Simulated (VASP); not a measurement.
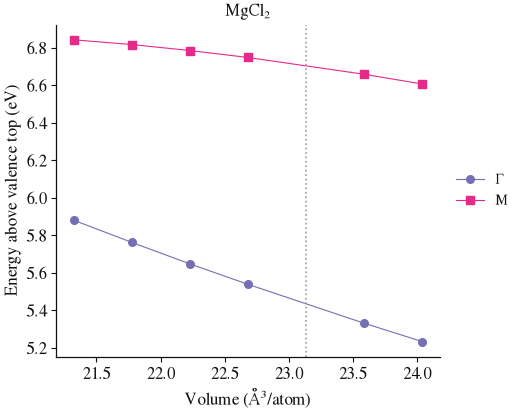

Lowest conduction level at each named k point, counted from the valence-band top at Γ. One run is left out (dotted line).

System: CdI2-type MgCl₂, space group P-3m1, 3 atoms in the cell. The cell is scaled at fixed shape and fractional positions. At 22.68 Å³/atom, a = 3.641 Å, c = 5.927 Å (hexagonal axes). Method: PBE, VASP PAW PBE potentials, release 64 (Cl, Mg), no spin polarisation, no spin-orbit coupling, 8×8×5 k mesh, 520 eV cutoff (VASP).

```csv
volume,Γ (eV),M (eV)
21.32 Å³/atom,5.88,6.84
21.77 Å³/atom,5.76,6.82
22.23 Å³/atom,5.65,6.79
22.68 Å³/atom,5.54,6.75
23.59 Å³/atom,5.33,6.66
24.04 Å³/atom,5.23,6.61
```

**What does the missing run, at 23.14 Å³/atom, give?**

Fits through the other points against the logarithm of the volume give 5.44 eV at Γ (a straight line) and 6.71 eV at M (a parabola). The run itself gives 5.43 and 6.71 eV, within 0.01 eV of the estimates.

**Which of these conduction levels is lowest, and does that change?**

The lowest is the one at Γ, over the whole range, so among these points the gap stays direct.

LDA, GGA and most meta-GGA functionals understate gaps. The usual form of MgCl2 is layered (CdCl2-type). This functional lacks dispersion, which binds the layers, so the pressure across them comes out too large. The mesh misses K and H, where a smaller gap can lie.

Wall time of the runs with 3 atoms in the input: PBE single point, 31 s; PBE equation of state (6 runs), 29 to 41 s each. They ran on one MPI rank of Intel Xeon Platinum 8559C (Emerald Rapids). Launch command: `mpirun -np 1 vasp_std > vasp.out`. This isn't a like-for-like benchmark. The hosts were shared, so the times are rough.
